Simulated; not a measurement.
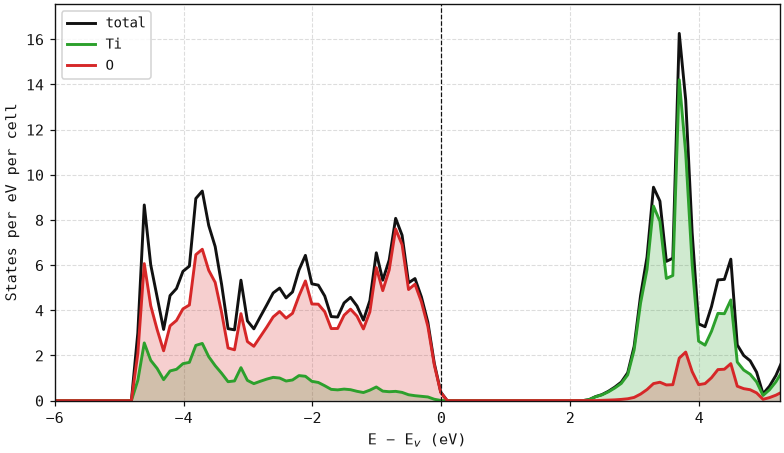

Density of states of anatase TiO₂, space group I4_1/amd (No. 141), 6 atoms in the primitive cell (a = 3.784 Å, c = 9.515 Å (tetragonal axes)). Level of theory: PBE, Ti d U = 1 eV, built-in PAW, no spin polarisation, no spin-orbit coupling, 10×10×10 k mesh in the self-consistent step, 420 eV cutoff, Fermi-Dirac smearing of 0.05 eV. Energies are counted from the top of the valence band. The partial curves are projected on Löwdin-orthogonalised atomic shells.

There is a gap; over the k points computed it is 2.25 eV. By projected weight, the top eV of the valence band is O almost alone; the bottom eV of the conduction band is Ti almost alone. The tallest peak in the window is at 3.7 eV.

The density of states comes from the program's own step for it, whose mesh and broadening can differ from those of the self-consistent step. The cell is at 6 GPa in this functional.

A run of the calculation behind this (6 atoms in its input) took 12 s of wall time on 2 threads of Intel Xeon 6975P-C (Granite Rapids), with a peak memory of 0.9 GiB. The host was shared with other jobs. The program was a development build.
